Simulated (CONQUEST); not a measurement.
# ZnS: 7 runs along one coordinate

System: ZnS (4 atoms in the cell).
Method: Kohn-Sham DFT of a periodic cell, LDA, PseudoDojo NC LDA, no spin polarisation (CONQUEST 1.3).

The 7 runs differ only in the geometry, by an even scaling of the cell at fixed fractional positions. The structure derives from an entry of the Crystallography Open Database.

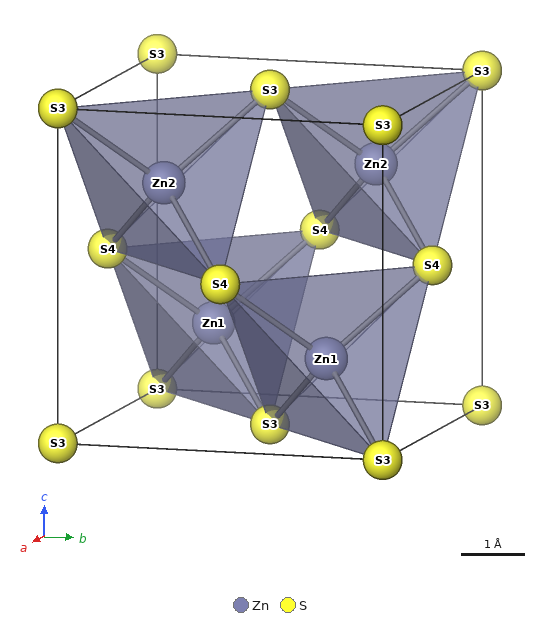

Figure 1. The structure of run 4 (polyhedral view of the cell 2 times as large as that of the calculation, set on its symmetry axes, seen slightly off an axis; polyhedra are completed across the faces of the cell; atoms are numbered from 1 in the order of the input).

### Input of run 4
```
IO.Title ZnS
IO.Coordinates coords.dat
IO.FractionalAtomicCoords T
IO.Iprint 2
IO.Iprint_init 1
General.NumberOfSpecies 2
General.PseudopotentialType hamann
AtomMove.TypeOfRun static
AtomMove.FullStress T
Grid.PointsAlongX 36
Grid.PointsAlongY 36
Grid.PointsAlongZ 60
DM.SolutionMethod diagon
Diag.MPMesh T
Diag.GammaCentred T
Diag.MPMeshX 7
Diag.MPMeshY 7
Diag.MPMeshZ 5
Diag.kT 0.00183747
minE.SCTolerance 1e-6
SC.MaxIters 100
IO.AtomChargeOutput T
%block ChemicalSpeciesLabel
1 65.390 Zn
2 32.070 S
%endblock
```

Command:
```bash
Conquest
```

Lattice vectors (Å) and fractional positions of run 4:
```
   3.821205    0.000000    0.000000
   0.000000    3.821205    0.000000
   0.000000    0.000000    5.404000
Zn  0.000000  0.500000  0.250000
Zn  0.500000  0.000000  0.750000
S   0.000000  0.000000  0.000000
S   0.500000  0.500000  0.500000
```

Run 6 has the same physical settings and fractional positions; its lattice vectors (Å) are:
```
   3.871490    0.000000    0.000000
   0.000000    3.871490    0.000000
   0.000000    0.000000    5.475113
```

### Results, with one run withheld

| run | volume per atom (Å³) | free energy per atom, from the lowest run given (meV) | pressure (GPa) | gap on the mesh (eV) |
| --- | --- | --- | --- | --- |
| 1 | 18.543 | 5.52 | 2.73 | 2.47 |
| 2 | 18.938 | 0.67 | 1.24 | 2.34 |
| 3 | 19.332 | 0.00 | −0.68 | 2.23 |
| 4 | 19.727 | 3.46 | −2.02 | 2.11 |
| 5 | 20.121 | 10.10 | −3.38 | 2.01 |
| 6 | 20.516 | ? | ? | ? |
| 7 | 20.910 | 32.74 | −5.68 | 1.81 |

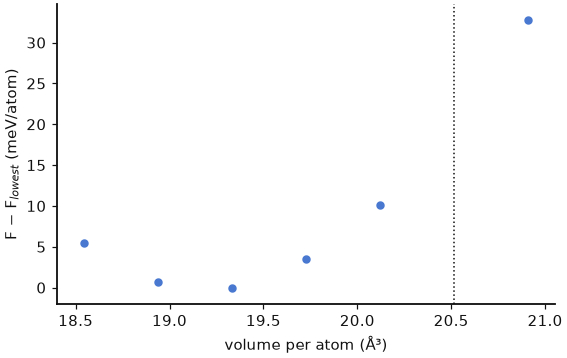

Figure 2. Free energy per atom of the runs given; the dotted line marks run 6.

Fit the runs given and predict run 6.

A cubic polynomial in V^(−2/3) (the Birch–Murnaghan form), fitted to the 6 runs given, misses them by at most 0.08 meV per atom. With x = V^(−2/3) − 0.13770 Å⁻², it reads F = 1.6281 − 1995 x + 5.4696e+05 x² + 4.3529e+05 x³ (meV per atom). At run 6 it gives 20.05 meV per atom, and the run itself gives 20.07. The slope of the fit gives a pressure −dF/dV of −4.61 GPa there, and the run prints −4.69 GPa. The two needn't agree exactly: the fit is approximate, and the printed stress carries an error of its own. The fit has its minimum at 19.189 Å³ per atom, where V d²F/dV² gives 79.4 GPa: the bulk modulus at this level, since symmetry fixes the shape and the positions. The gap on the mesh goes, without turning, from 2.47 eV in run 1 to 1.81 eV in run 7; run 6 has 1.90 eV. These are gaps of this functional on this mesh, which can miss the band edges; they aren't the measured gap.

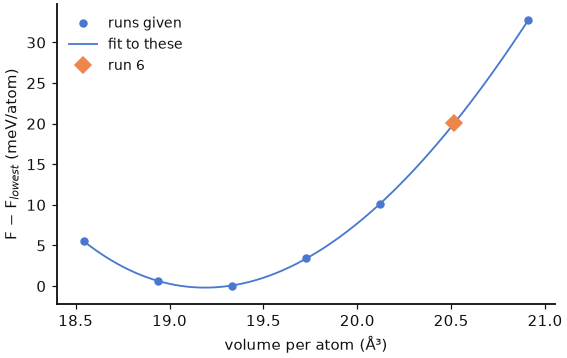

Figure 3. The fit and the withheld run.

### Some lines of the output (run 6)
```
[...]
      Using Fermi-Dirac smearing
          DFT Total Energy                 :      -439.978480111935085 Ha
          DFT Total Energy                 :      -440.024491443134934 Ha
          DFT Total Energy                 :      -440.026285964786666 Ha
          DFT Total Energy                 :      -440.026294688635517 Ha
          DFT Total Energy                 :      -440.026294861920633 Ha
          DFT Total Energy                 :      -440.026294871792118 Ha
      |* DFT total energy        =      -440.026294871792118 Ha
    force: Average pressure:     -4.68876629 GPa
```

Notes: With a small basis of atomic orbitals these values can differ much from converged plane-wave results.

Timing: 7 timed runs behind this (LDA equation of state) took 43 to 46 s of wall time each (median 44 s), on one thread of Intel Xeon Platinum 8259CL (Skylake/Cascade Lake). The hosts were shared with other jobs.
